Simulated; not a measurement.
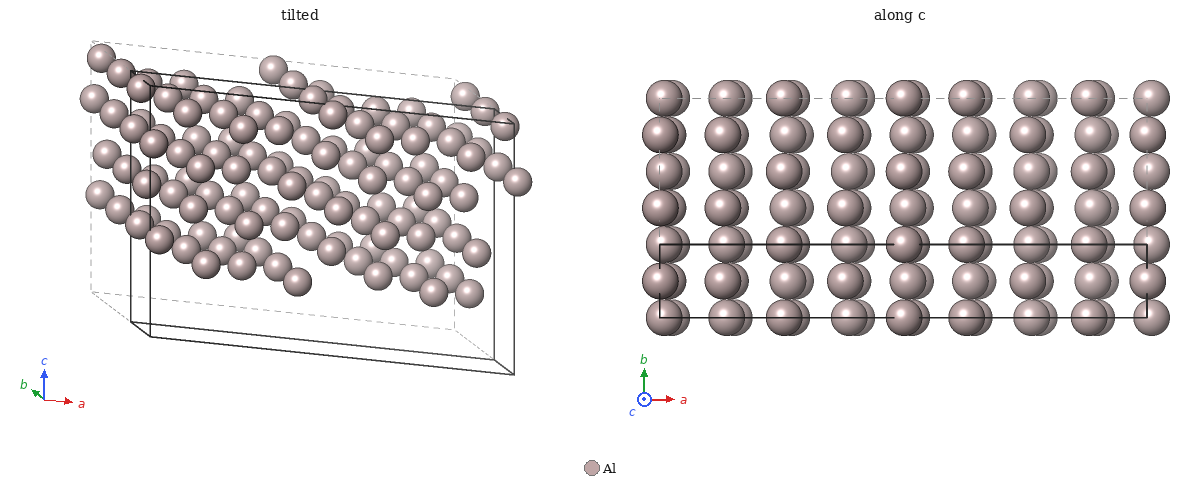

The figure gives a spheres-only picture of the atoms, viewed slightly off an axis and along the c axis. One conventional unit cell is drawn solid; the view covers 1×3×1 cells. Cell: a = 19.281 Å, b = 2.836 Å, c = 12.749 Å, α = 90.00°, β = 101.32°, γ = 90.00°.

Describe this structure.

The element is aluminium. The structure has Cm (No. 8) symmetry and a base-centred monoclinic lattice. The cell holds 32 atoms.

It goes back to a structure listed in the Materials Project. The crystal was then opened or pressed together across a cut. A calculation with the program used it as input.

Time and hardware: the PBEsol single point behind this (16 atoms in its input) needed 47 s (wall time) on 2 threads of AMD EPYC 9R45 (Zen 5), with a peak memory of 2.2 GiB. The host was shared, and the program was a development build.
